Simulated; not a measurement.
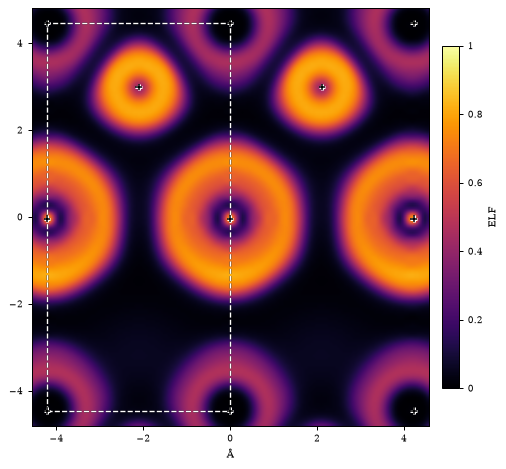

The ELF on a plane through atoms (crosses mark nuclei in the plane).

All numbers below come from DFT PBE+D3(BJ), scalar-relativistic, plane waves, PAW.

Candidates:
A. PbIF, a = 4.22 Å, b = 4.22 Å, c = 8.91 Å, α = 90.00°, β = 90.00°, γ = 90.00°. Space group P4/nmm.
B. SiO₂ (slab), a = 2.69 Å, b = 2.69 Å, c = 39.94 Å, α = 90.00°, β = 90.00°, γ = 120.00°. 

Which system is this?

Candidate A: PbIF on the (010) plane of the conventional cell, which holds Pb, I and F. Pb–F (2.57 Å): the ELF is about 0.10 at the midpoint; no localised pair shows between them.

Time and hardware: of two timed runs behind this, the shorter took 76 s of wall time and the longer 80 s, on one thread of AMD EPYC 7R43 (Zen 3) or Arm Neoverse V2. Shared hosts; development build.
